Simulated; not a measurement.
Al: single-point calculation

- system: Al (4 atoms in the cell)
- method: DFT, PBEsol, plane waves, PAW, no spin polarisation

The structure derives from a Materials Project entry. Some settings of this run were made unusual or wrong on purpose.

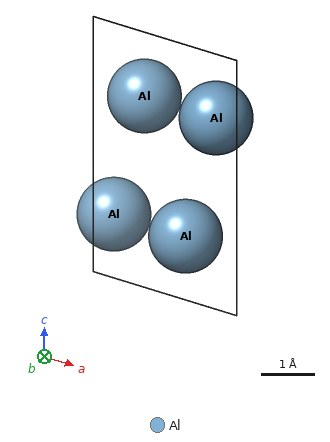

Figure 1. The structure (spheres-only view of the cell of the calculation, along the b axis). An atom can appear more than once, as a periodic image.

### What the run reported

```json
{"quantity": "outcome", "value": "converged"}
{"quantity": "space group (tolerance 0.01 Å)", "value": "P2₁/m (11)"}
{"quantity": "electrons treated", "value": "12"}
{"quantity": "free energy", "value": "−2098.0471 eV"}
{"quantity": "Fermi energy", "value": "7.996 eV"}
{"quantity": "gap on the k-point mesh", "value": "none (metallic)"}
{"quantity": "pressure", "value": "0.20 GPa"}
{"quantity": "largest force (length of the vector)", "value": "0.146 eV/Å"}
{"quantity": "hardware", "value": "2 threads of AMD EPYC (Zen 3), 189 GiB of memory available, shared host"}
{"quantity": "wall time", "value": "95 s (CPU time 3 min)"}
{"quantity": "peak memory", "value": "1.8 GiB"}
```

### Remarks

The input was spoiled on purpose: mixing far too strong (`scf.mixing`). It hardly changed the energy here: the run converged to that of the sound run within 1 meV per atom.

### Input
```yaml
crystal:
  lattice:
    - [-2.8500701807, 0.0, 0.0]
    - [0.0, 4.9364663581, 0.0]
    - [1.4250350903, -2.4682331791, -4.6373162797]
  atoms:
    - { symbol: Al, position: [0.143607615, 0.7809235552, 0.25] }
    - { symbol: Al, position: [0.643607615, 0.2809235552, 0.25] }
    - { symbol: Al, position: [0.856392385, 0.2190764448, 0.75] }
    - { symbol: Al, position: [0.356392385, 0.7190764448, 0.75] }
basis:
  ecutwfc: 420
kpoints:
  mp_grid: { grid: [22, 22, 22] }
hamiltonian:
  xc: pbesol
scf:
  occupations: { method: gaussian, width: 0.15 }
  mixing: { algorithm: anderson, beta: 1.0, ndim: 1, preconditioner: none }
  max_iter: 60
output:
  forces: true
  eigenvalues: true
  stress: true
```

Run as:
```bash
dft run input.yaml --threads 2 --pin off --max-ram 5120MiB --backend cpu --events-out ev --progress --plain --runs-dir out
```

### What the program printed
```
Engine: dft, x86_64-unknown-linux-gnu
Pseudopotentials: kind: paw
Pseudopotential: Al, paw, valence charge 3, recommended cutoff 420 eV (normal), Al.paw
Functional definition: PBEsol
  exchange = pbesol_x
  correlation = pbesol_c
Crystal: 4 atoms, lattice volume = 65.244 Å³
Basis set: ecut = 420 eV, 1263 PW (Γ), exchange–correlation on 40×72×80 points (8 copies of the dense FFT grid, shifted against one another)
Bands: 10, of which v1, the nominal top of the filled ones, is band 6 counted from 1 (5 counted from 0)
Symmetry: 8 space group operations
Space group: P21/m (ITA 11), of the structure as read, at distance tolerance 4.0e-5 Å
k-points: 2796 of 10648
Non-local potential: Al, projectors of the file, l = 0: 2, l = 1: 2, l = 2: 1
PAW form: soft (Blöchl's): semilocal exchange-correlation on the pseudo side does not see the compensation charge
PAW frozen core: Al, regenerated for the run's functional, and the local potential with it (the file was generated under x = pbe(κ = 0.804, μ = 0.2195149727645171), c = pbe(β = 0.06672455060314922))
PAW one-centre angular grid: Al, 110 points (default); XC on 64 Gauss nodes
Initial density: superposition of atomic densities (neutral atoms: chi_scale 0, normalization atom), corrected by the library's trained network
Initial wavefunctions: pseudopotential atomic-orbital guess
Functional: x = pbesol(κ = 0.804, μ = 0.12345679012345678), c = pbesol(β = 0.046)
SCF iter   1: F=—  HF=-2098.047912 eV  |F-HF|=—  |Δ(HF+E_count)|=         —  Δρ=1.97e-3  dr2=2.97e-3  ethr=1.77e-3  ⟨swp⟩=6.4  Hψ=224567  notcnv=0
SCF iter   2: F=—  HF=-2098.047145 eV  |F-HF|=—  |Δ(HF+E_count)|=   7.67e-4  Δρ=4.79e-4  dr2=2.02e-4  ethr=2.48e-5  ⟨swp⟩=2.3  Hψ=67417  notcnv=0
SCF iter   3: F=—  HF=-2098.047076 eV  |F-HF|=—  |Δ(HF+E_count)|=   6.95e-5  Δρ=1.22e-4  dr2=1.29e-5  ethr=1.69e-6  ⟨swp⟩=2.2  Hψ=44595  notcnv=0
SCF iter   4: F=—  HF=-2098.047112 eV  |F-HF|=—  |Δ(HF+E_count)|=   3.63e-5  Δρ=3.15e-5  dr2=8.64e-7  ethr=1.08e-7  ⟨swp⟩=2.2  Hψ=44650  notcnv=0
SCF iter   5: F=-2098.047112 eV  HF=-2098.047112 eV  |F-HF|=2.68e-8  |Δ(HF+E_count)|=   2.90e-7  Δρ=8.24e-6  dr2=5.88e-8  ethr=8.33e-10  ⟨swp⟩=5.3  Hψ=140594  notcnv=0
SCF 1 converged in 5 iterations: F = -2098.047112 eV  dr2 = 5.88e-8
  greatest PAW one-centre occupation: 0.457 electrons in one spin orbital (limit 2), on the Al atom at site 3 (counted from 0), in its partial waves of l = 0
SCF converged after 5 iterations
Stability not checked: this state was not tested for a lower state beside it, because the mixer in use, unlike msr1, does not test its closes by its own steps (another_mixer; see scf.mixing.algorithm and scf.lower_state_search)
Free energy (F): -2098.047112 eV
Harris-Foulkes:  -2098.047112 eV  (|F-HF|=2.68e-8)
Internal energy: -2098.029017 eV  (E = F + TS)
E sigma→0 (E₀):  -2098.038064 eV
Entropy (-TS):   -0.018094 eV (-4.524 meV/atom)
Fermi energy:    7.995975 eV
--- Per-component energies (eV) ---
  E_band       = 42.727308
  E_kinetic    = 91.907432
  E_local      = 39.647038  (includes V_loc(G=0)·N_el)
  E_nonlocal   = 41.868482
  E_hartree    = 0.403314
  E_xc         = -157.907975
  E_vxc        = -116.983299  (∫ρ·V_xc dr)
  E_paw        = -1818.892256  (= ΣΔE_a)
  E_vpaw       = -14.518869  (= ΣTr[D̂ρ^β])
  E_aug_tail   = -0.000010  (compensation charges beyond the density's cutoff)
  E_ewald      = -295.131599
  E_core_change = 0.076556  (= ΣΔE_core)
  E_smearing   = -0.018094  (= −TS)
  E_closure    = 0.000000  (closes the sum)
  Σ components = -2098.047112   (vs F -2098.047112, Δ=0.00e0)
--- Forces (eV/Å), atoms counted from 1 ---
  atom   1  Al     0.08771178     0.11675762    -0.00000000
  atom   2  Al     0.08771178     0.11675762    -0.00000000
  atom   3  Al    -0.08771178    -0.11675762     0.00000000
  atom   4  Al    -0.08771178    -0.11675762     0.00000000
  max |Σ_I F_I| component: 1.39e-17 eV/Å
--- Stress (GPa, compression-positive) ---
       -0.411732      -0.172239       0.000000
       -0.172239      -0.135672       0.000000
        0.000000       0.000000       1.145929
  P = ⅓ Tr σ = 0.1995 GPa (1.995 kbar)
--- Band table (eV; the first three rows and the last of 2796) ---
  k-point 0: bands = ["-3.2012", "3.3902", "3.6527", "4.0283", "4.0283", "4.7881", "4.7881", "15.0599", "15.0599", "15.4801"]
  k-point 1: bands = ["-3.1870", "2.9221", "3.9044", "3.9749", "4.1458", "4.8707", "4.9353", "14.8124", "15.2457", "15.3483"]
  k-point 2: bands = ["-3.1443", "2.3691", "3.7063", "3.8048", "4.7733", "5.1224", "5.2095", "14.5854", "14.8226", "14.9427"]
  k-point 2795: bands = ["2.6452", "2.8136", "4.0739", "4.0739", "4.7209", "4.7209", "8.6426", "9.2271", "9.4301", "9.7911"]
```
